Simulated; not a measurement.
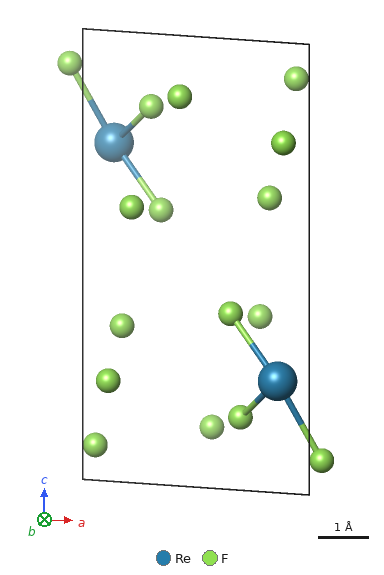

The image is a ball-and-stick drawing of a crystal, viewed along the b axis. Lines trace the edges of the conventional unit cell.

Cell: a = 5.058 Å, b = 5.096 Å, c = 9.149 Å, α = 91.07°, β = 93.16°, γ = 114.33°.

Treated as bonds: F–Re up to 2.36 Å (cut-off distances).

The composition is ReF₇.

> What does the coordination shell of F look like?

One Re at about 1.8 to 1.9 Å.

> Describe the bonded network.

The bonds build separate ReF7 groups.

Its origin is a structure listed in the Materials Project. Earlier steps of the study may have refined or changed the cell and positions. It was run through an electronic-structure code as a DFT input.

Timing: the PBE single point behind this (16 atoms in its input) needed 11 s of wall time on 4 threads of Intel Xeon 6975P-C (Granite Rapids), with a peak memory of 1 GiB. The host was shared with other jobs. The program was a development build.
